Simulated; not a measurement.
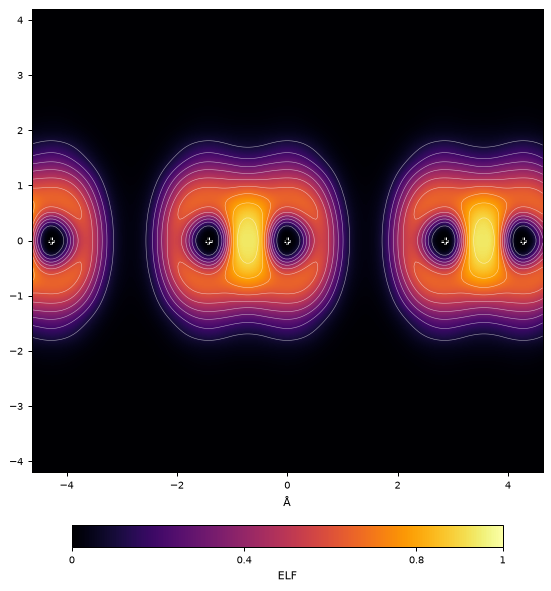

The electron localisation function on a plane through atoms (crosses mark nuclei in the plane).

All numbers below come from an electronic-structure code, DFT PBE+D3(BJ), scalar-relativistic, plane waves, PAW.

Candidates:
A. SnO$_{2}$ (slab), a = 2.93 Å, b = 2.93 Å, c = 32.00 Å, α = 90.00°, β = 90.00°, γ = 120.00°. A point of a scan over the structure, not its minimum; not relaxed (largest force 0.4 eV/Å); PAW files of the earlier set (soft_1).
B. C (slab), a = 2.47 Å, b = 2.47 Å, c = 26.00 Å, α = 90.00°, β = 90.00°, γ = 120.00°. A point of a scan over the structure, not its minimum; PAW files of the earlier set (soft_1).
C. WS$_{2}$ (slab), a = 3.16 Å, b = 3.16 Å, c = 23.80 Å, α = 90.00°, β = 90.00°, γ = 120.00°. A point of a scan over the structure, not its minimum; PAW files of the earlier set (soft_1).

### Which candidate gave the map?

Candidate B: C on the (110) plane of the calculation cell, a cut from vacuum to vacuum, which holds C. C–C (1.43 Å): the ELF peaks at about 0.95 between the atoms.

Run times: 3 timed runs behind this (PBE+D3(BJ) single point; inputs of 2 to 6 atoms) took 7 to 19 s of wall time each, on one thread of Arm Neoverse N1 or Arm Neoverse V1. The hosts were shared, so the times are rough. The program was a development build.
